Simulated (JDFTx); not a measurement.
**Geometry relaxation, with input and output: CdF₂ (part 2 of 2)**

Continued. System: CdF₂ (Fm-3m, 3 atoms in the cell). Method: Kohn-Sham DFT of a periodic cell, r2SCAN, SG15-PBE-1.2, no spin polarisation (JDFTx 1.7.0 (patched build)); cutoff 1360.57 eV, 4×4×4 k-mesh, fermi-dirac of 0.05 eV. The structure derives from an entry of the Crystallography Open Database.

## Output, continued
```
# Ionic positions in cartesian coordinates:
ion Cd   0.000000000033312   0.000000000033312   0.000000000033312 1
ion F   7.631472196788012   7.631472196788012   7.631472196788012 1
ion F   2.543824065618212   2.543824065618212   2.543824065618212 1

# Forces in Cartesian coordinates:
force Cd  -0.000000000000000  -0.000000000000000   0.000000000000000 1
force F   0.000000000000000  -0.000000000000000   0.000000000000000 1
force F   0.000000000000000   0.000000000000000  -0.000000000000000 1

# Energy components:
   Eewald =     -139.5113815677080424
       EH =       54.5302892883226491
     Eloc =     -151.9004538998598548
      Enl =      -22.8414628008482410
      Exc =      -23.2822519218546269
       KE =       79.6768583958764793
-------------------------------------
     Etot =     -203.3284025060716544
       TS =        0.0000000000001554
-------------------------------------
        F =     -203.3284025060717966

LatticeMinimize: Iter:   1  F: -203.328402506071797  |grad|_K:  1.869e-03  alpha:  3.000e+00  linmin: -1.000e+00

-------- Electronic minimization -----------
Will mix electronic and kinetic density at each iteration.
	FillingsUpdate:  mu: +0.300000000  nElectrons: 34.000000
	FillingsUpdate:  mu: +0.341404909  nElectrons: 34.000000
SCF: Cycle:  0   F: -203.327694717415625   dF: -7.037e-04   |Residual|: 2.072e-01   |deigs|: 5.604e-05
	FillingsUpdate:  mu: +0.300000000  nElectrons: 34.000000
SCF: Cycle:  1   F: -203.328354963650867   dF: -6.602e-04   |Residual|: 5.974e-02   |deigs|: 5.982e-03
	FillingsUpdate:  mu: +0.300000000  nElectrons: 34.000000
[... 6 further cycles ...]
SCF: Cycle:  8   F: -203.328426152831554   dF: -1.868e-10   |Residual|: 4.436e-05   |deigs|: 2.708e-06
	FillingsUpdate:  mu: +0.300000000  nElectrons: 34.000000
SCF: Cycle:  9   F: -203.328426152951920   dF: -1.204e-10   |Residual|: 9.158e-06   |deigs|: 2.004e-06
SCF: Converged (|Delta E|<1.000000e-09 for 2 iters).

Setting wave functions to eigenvectors of Hamiltonian
# Lattice vectors:
R =
[            0        5.076        5.076  ]
[        5.076            0        5.076  ]
[        5.076        5.076            0  ]
unit cell volume = 261.574

# Strain tensor in Cartesian coordinates:
[  -0.00293146            0            0  ]
[            0  -0.00293146            0  ]
[            0            0  -0.00293146  ]

# Stress tensor in Cartesian coordinates [Eh/a0^3]:
[ -9.57542e-08            0            0  ]
[            0 -9.57542e-08            0  ]
[            0            0 -9.57542e-08  ]

# Ionic positions in cartesian coordinates:
ion Cd   0.000000000033236   0.000000000033236   0.000000000033236 1
ion F   7.613997491014995   7.613997491014995   7.613997491014995 1
ion F   2.537999163693823   2.537999163693822   2.537999163693822 1

# Forces in Cartesian coordinates:
force Cd  -0.000000000000000   0.000000000000000  -0.000000000000000 1
force F  -0.000000000000000  -0.000000000000000   0.000000000000000 1
force F  -0.000000000000000   0.000000000000000  -0.000000000000000 1

# Energy components:
   Eewald =     -139.8315708438077252
       EH =       54.3450447904206655
     Eloc =     -151.4033585868028524
      Enl =      -22.8452732053580903
      Exc =      -23.2872229802612836
       KE =       79.6939546728586663
-------------------------------------
     Etot =     -203.3284261529505841
       TS =        0.0000000000013266
-------------------------------------
        F =     -203.3284261529519199

LatticeMinimize: Iter:   2  F: -203.328426152951920  |grad|_K:  6.764e-06  alpha:  1.000e+00  linmin:  1.000e+00

-------- Electronic minimization -----------
Will mix electronic and kinetic density at each iteration.
	FillingsUpdate:  mu: +0.300000000  nElectrons: 34.000000
	FillingsUpdate:  mu: +0.300000000  nElectrons: 34.000000
SCF: Cycle:  0   F: -203.328426144559984   dF: -7.951e-09   |Residual|: 6.517e-04   |deigs|: 1.719e-08
	FillingsUpdate:  mu: +0.300000000  nElectrons: 34.000000
SCF: Cycle:  1   F: -203.328426152110609   dF: -7.551e-09   |Residual|: 2.574e-04   |deigs|: 1.998e-05
	FillingsUpdate:  mu: +0.300000000  nElectrons: 34.000000
SCF: Cycle:  2   F: -203.328426153433895   dF: -1.323e-09   |Residual|: 5.110e-05   |deigs|: 1.210e-05
	FillingsUpdate:  mu: +0.300000000  nElectrons: 34.000000
SCF: Cycle:  3   F: -203.328426153561509   dF: -1.276e-10   |Residual|: 1.586e-05   |deigs|: 2.952e-06
	FillingsUpdate:  mu: +0.300000000  nElectrons: 34.000000
SCF: Cycle:  4   F: -203.328426153566198   dF: -4.690e-12   |Residual|: 8.122e-06   |deigs|: 4.809e-07
SCF: Converged (|Delta E|<1.000000e-09 for 2 iters).

Setting wave functions to eigenvectors of Hamiltonian
# Lattice vectors:
R =
[            0      5.07604      5.07604  ]
[      5.07604            0      5.07604  ]
[      5.07604      5.07604            0  ]
unit cell volume = 261.58

# Strain tensor in Cartesian coordinates:
[  -0.00292361            0            0  ]
[            0  -0.00292361            0  ]
[            0            0  -0.00292361  ]

# Stress tensor in Cartesian coordinates [Eh/a0^3]:
[ -6.26195e-08            0            0  ]
[            0 -6.26195e-08            0  ]
[            0            0 -6.26195e-08  ]

# Ionic positions in cartesian coordinates:
ion Cd   0.000000000033236   0.000000000033236   0.000000000033236 1
ion F   7.614057476908739   7.614057476908738   7.614057476908738 1
ion F   2.538019158991737   2.538019158991737   2.538019158991737 1

# Forces in Cartesian coordinates:
force Cd   0.000000000000000  -0.000000000000000   0.000000000000000 1
force F  -0.000000000000000   0.000000000000000  -0.000000000000000 1
force F  -0.000000000000000  -0.000000000000000   0.000000000000000 1

# Energy components:
   Eewald =     -139.8304692075535627
       EH =       54.3456713960055708
     Eloc =     -151.4050511183270089
      Enl =      -22.8452561093456445
      Exc =      -23.2872032934949083
       KE =       79.6938821791506200
-------------------------------------
     Etot =     -203.3284261535648909
       TS =        0.0000000000013171
-------------------------------------
        F =     -203.3284261535661983

LatticeMinimize: Iter:   3  F: -203.328426153566198  |grad|_K:  4.423e-06  alpha:  1.000e+00  linmin: -1.000e+00

-------- Electronic minimization -----------
Will mix electronic and kinetic density at each iteration.
	FillingsUpdate:  mu: +0.300000000  nElectrons: 34.000000
	FillingsUpdate:  mu: +0.300000000  nElectrons: 34.000000
SCF: Cycle:  0   F: -203.328426124807123   dF: -2.119e-08   |Residual|: 1.188e-03   |deigs|: 2.338e-09
	FillingsUpdate:  mu: +0.300000000  nElectrons: 34.000000
SCF: Cycle:  1   F: -203.328426149285121   dF: -2.448e-08   |Residual|: 4.020e-04   |deigs|: 3.544e-05
	FillingsUpdate:  mu: +0.300000000  nElectrons: 34.000000
SCF: Cycle:  2   F: -203.328426153089026   dF: -3.804e-09   |Residual|: 3.998e-05   |deigs|: 1.778e-05
	FillingsUpdate:  mu: +0.300000000  nElectrons: 34.000000
SCF: Cycle:  3   F: -203.328426153236421   dF: -1.474e-10   |Residual|: 2.499e-05   |deigs|: 9.165e-07
	FillingsUpdate:  mu: +0.300000000  nElectrons: 34.000000
SCF: Cycle:  4   F: -203.328426153260466   dF: -2.404e-11   |Residual|: 1.236e-05   |deigs|: 1.467e-06
SCF: Converged (|Delta E|<1.000000e-09 for 2 iters).

Setting wave functions to eigenvectors of Hamiltonian
LatticeMinimize: 	Wolfe criterion not satisfied: alpha: 1  (E-E0)/|gdotd0|: 0.462395  gdotd/gdotd0: -2.77322 (taking cubic step)

-------- Electronic minimization -----------
Will mix electronic and kinetic density at each iteration.
	FillingsUpdate:  mu: +0.300000000  nElectrons: 34.000000
	FillingsUpdate:  mu: +0.300000000  nElectrons: 34.000000
SCF: Cycle:  0   F: -203.328426144907581   dF: -7.566e-09   |Residual|: 6.422e-04   |deigs|: 1.069e-09
	FillingsUpdate:  mu: +0.300000000  nElectrons: 34.000000
SCF: Cycle:  1   F: -203.328426152221112   dF: -7.314e-09   |Residual|: 2.544e-04   |deigs|: 1.961e-05
	FillingsUpdate:  mu: +0.300000000  nElectrons: 34.000000
SCF: Cycle:  2   F: -203.328426153505575   dF: -1.284e-09   |Residual|: 5.218e-05   |deigs|: 1.196e-05
	FillingsUpdate:  mu: +0.300000000  nElectrons: 34.000000
SCF: Cycle:  3   F: -203.328426153634041   dF: -1.285e-10   |Residual|: 1.665e-05   |deigs|: 3.039e-06
	FillingsUpdate:  mu: +0.300000000  nElectrons: 34.000000
SCF: Cycle:  4   F: -203.328426153642141   dF: -8.100e-12   |Residual|: 8.502e-06   |deigs|: 5.645e-07
SCF: Converged (|Delta E|<1.000000e-09 for 2 iters).

Setting wave functions to eigenvectors of Hamiltonian
# Lattice vectors:
R =
[            0      5.07607      5.07607  ]
[      5.07607            0      5.07607  ]
[      5.07607      5.07607            0  ]
unit cell volume = 261.585

# Strain tensor in Cartesian coordinates:
[  -0.00291783            0            0  ]
[            0  -0.00291783            0  ]
[            0            0  -0.00291783  ]

# Stress tensor in Cartesian coordinates [Eh/a0^3]:
[  3.54737e-08            0            0  ]
[            0  3.54737e-08            0  ]
[            0            0  3.54737e-08  ]

# Ionic positions in cartesian coordinates:
ion Cd   0.000000000033236   0.000000000033236   0.000000000033236 1
ion F   7.614101570268637   7.614101570268637   7.614101570268637 1
ion F   2.538033856778370   2.538033856778370   2.538033856778370 1

# Forces in Cartesian coordinates:
force Cd   0.000000000000000  -0.000000000000000  -0.000000000000000 1
force F   0.000000000000000   0.000000000000000  -0.000000000000000 1
force F   0.000000000000000   0.000000000000000   0.000000000000000 1

# Energy components:
   Eewald =     -139.8296594475126824
       EH =       54.3461567386498743
     Eloc =     -151.4063376849843507
      Enl =      -22.8452512292474346
      Exc =      -23.2871945345064795
       KE =       79.6938600039602250
-------------------------------------
     Etot =     -203.3284261536408337
       TS =        0.0000000000013097
-------------------------------------
        F =     -203.3284261536421411

LatticeMinimize: Iter:   4  F: -203.328426153642141  |grad|_K:  2.506e-06  alpha:  4.304e-01  linmin:  1.000e+00
LatticeMinimize: Converged (|Delta F|<1.000000e-06 for 2 iters).

Dumping 'run.eigStats' ...
	eMin: -3.463710 at state 0 ( [ +0.000000 +0.000000 +0.000000 ] spin 0 )
	HOMO: +0.258209 at state 7 ( [ +0.250000 +0.500000 -0.250000 ] spin 0 )
	mu  : +0.300000
	LUMO: +0.393572 at state 0 ( [ +0.000000 +0.000000 +0.000000 ] spin 0 )
	eMax: +1.111159 at state 5 ( [ +0.000000 +0.250000 -0.250000 ] spin 0 )
	HOMO-LUMO gap: +0.135364
	Optical gap  : +0.153892 at state 0 ( [ +0.000000 +0.000000 +0.000000 ] spin 0 )
Done!
```

## Trajectory as extended XYZ (Å, eV, eV/Å), 5 frames, from step=0 to step=4
```
3
Lattice="0.0000 2.6940 2.6940 2.6940 0.0000 2.6940 2.6940 2.6940 0.0000" Properties=species:S:1:pos:R:3:forces:R:3 step=0 energy=-5532.84728
Cd    0.0000    0.0000    0.0000    0.0000   0.0000   0.0000
F     4.0410    4.0410    4.0410    0.0000   0.0000   0.0000
F     1.3470    1.3470    1.3470    0.0000   0.0000   0.0000
3
Lattice="0.0000 2.6923 2.6923 2.6923 0.0000 2.6923 2.6923 2.6923 0.0000" Properties=species:S:1:pos:R:3:forces:R:3 step=1 energy=-5532.84770
Cd    0.0000    0.0000    0.0000    0.0000   0.0000   0.0000
F     4.0384    4.0384    4.0384    0.0000   0.0000   0.0000
F     1.3461    1.3461    1.3461    0.0000   0.0000   0.0000
3
Lattice="0.0000 2.6861 2.6861 2.6861 0.0000 2.6861 2.6861 2.6861 0.0000" Properties=species:S:1:pos:R:3:forces:R:3 step=2 energy=-5532.84834
Cd    0.0000    0.0000    0.0000    0.0000   0.0000   0.0000
F     4.0292    4.0292    4.0292    0.0000   0.0000   0.0000
F     1.3431    1.3431    1.3431    0.0000   0.0000   0.0000
3
Lattice="0.0000 2.6861 2.6861 2.6861 0.0000 2.6861 2.6861 2.6861 0.0000" Properties=species:S:1:pos:R:3:forces:R:3 step=3 energy=-5532.84834
Cd    0.0000    0.0000    0.0000    0.0000   0.0000   0.0000
F     4.0292    4.0292    4.0292    0.0000   0.0000   0.0000
F     1.3431    1.3431    1.3431    0.0000   0.0000   0.0000
3
Lattice="0.0000 2.6861 2.6861 2.6861 0.0000 2.6861 2.6861 2.6861 0.0000" Properties=species:S:1:pos:R:3:forces:R:3 step=4 energy=-5532.84834
Cd    0.0000    0.0000    0.0000    0.0000   0.0000   0.0000
F     4.0292    4.0292    4.0292    0.0000   0.0000   0.0000
F     1.3431    1.3431    1.3431    0.0000   0.0000   0.0000
```

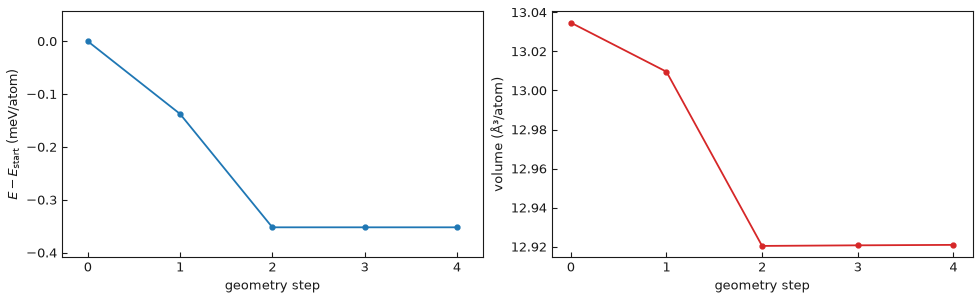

**Figure 1.** Progress of the relaxation, step by step (steps are counted from 0). The atoms keep their places relative to the cell (all moves are under 0.005 Å). The volume changes by −0.9 %, with a = b = c 5.388 → 5.372 Å (−0.3 %). Distances before and after: Cd1–F2 2.333 → 2.326 Å. The space group stays Fm-3m (No. 225). The energy falls by 0.4 meV per atom in 4 geometry steps. All forces vanish by symmetry, so only the cell relaxes. (Atoms are counted from 1 in the order of the input.)

This output came from the following input.

## Input
```
lattice \
    0.0000000000     5.0909221797     5.0909221797 \
    5.0909221797     0.0000000000     5.0909221797 \
    5.0909221797     5.0909221797     0.0000000000
coords-type Cartesian
ion Cd     0.0000000000     0.0000000000     0.0000000000 1
ion F      7.6363832696     7.6363832696     7.6363832696 1
ion F      2.5454610899     2.5454610899     2.5454610899 1

ion-species pseudo/Cd.upf
ion-species pseudo/F.upf
elec-cutoff 50 400
elec-ex-corr mgga-x-r2scan mgga-c-r2scan
kpoint-folding 4 4 4
elec-smearing Fermi 0.0018374661
elec-n-bands 24
electronic-SCF nIterations 100 energyDiffThreshold 1e-09
electronic-minimize nIterations 30 energyDiffThreshold 1e-7
forces-output-coords Cartesian
lattice-minimize nIterations 40 energyDiffThreshold 1e-6

dump-name run.$VAR
dump End Ecomponents EigStats BandEigs Kpoints Forces Stress
```

Command:
```bash
jdftx -c 2 -i CdF2.in -o CdF2.out
```

## Key numbers

- outcome: converged
- space group (tolerance 0.01 Å): Fm-3m (225)
- electrons treated: 34
- free energy: −5532.8483 eV
- gap on the k-point mesh: 3.68 eV
- pressure: 0.00 GPa
- final volume: 38.76 Å³
- largest force (length of the vector) at the end: under 0.001 eV/Å
- final cell: a = 3.799 Å, b = 3.799 Å, c = 3.799 Å, α = 60.00°, β = 60.00°, γ = 60.00°
- hardware: 2 threads of Arm Neoverse V1, 24 GiB of memory available, shared host

## Notes

Points of doubt noted for this run: coarse mesh; metagga forces on grid.
